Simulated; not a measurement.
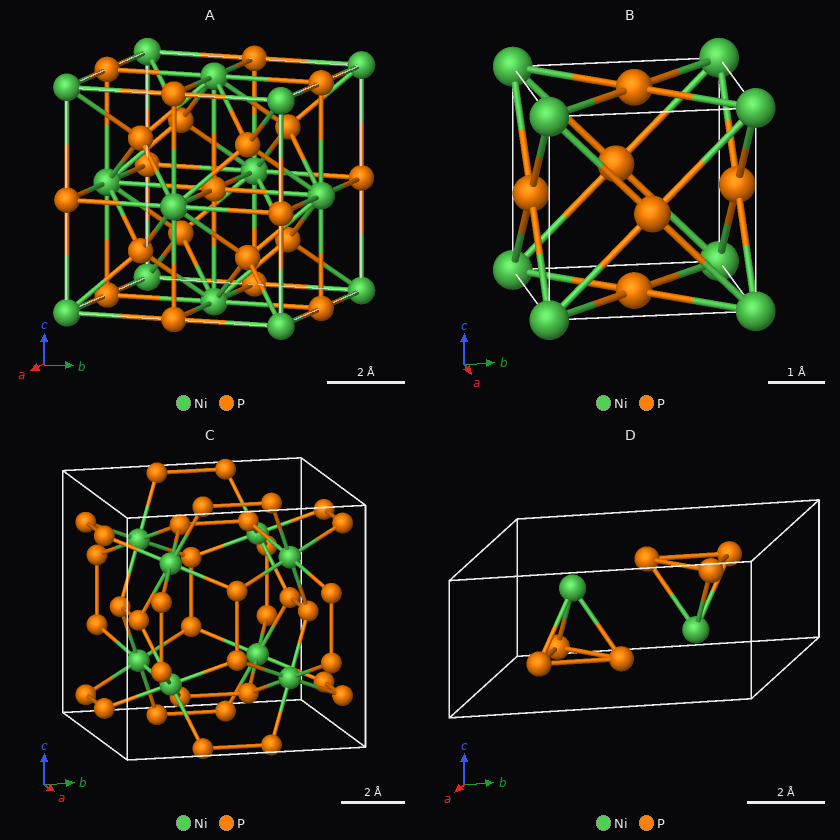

Four structures of NiP$_{3}$, each relaxed to rest (conventional cells in solid outline, small ones repeated, each panel with its own scale). Method: DFT PBE, scalar-relativistic, plane waves, PAW, without spin polarisation (spin-restricted runs, not always the ground states).

> Give the type and space group of each panel.

A: D0₃ (BiF₃ or Fe₃Al type), Fm-3m; B: Cu₃Au (L1₂) type, Pm-3m; C: 32 atoms a cell on a body-centred cubic lattice, Im-3; D: 8 atoms a cell on a primitive hexagonal lattice, P6_3/mmc.

> Rank them by energy, lowest first.

C, then D (+389 meV/atom), A (+778 meV/atom) and B (+861 meV/atom), energies at zero smearing.

> Collect the results in a table.

| panel | structure | E − E(lowest) (meV/atom) | volume (Å³/atom) | gap (eV) |
| --- | --- | --- | --- | --- |
| C | Im-3 | 0 | 15.0 | metal |
| D | P6_3/mmc | 389 | 27.7 | metal |
| A | Fm-3m | 778 | 13.1 | metal |
| B | Pm-3m | 861 | 13.4 | metal |

Some of these may be structure types tried for this composition rather than known phases, and the most stable form need not be among them. Gaps are taken on the k-mesh, the band path or extra points of each run.

Cost: 4 timed runs behind this (PBE cell relaxation; inputs of 4 to 16 atoms) took 25 s to 5 min of wall time each, on one thread of various AMD EPYC and Arm Neoverse processors. Launch command: `dft run input.yaml --threads 1 --pin off --max-ram 2560MiB --backend cpu --events-out ev --progress --plain --runs-dir out`. The hosts were shared, so the times are rough. The program was a development build.
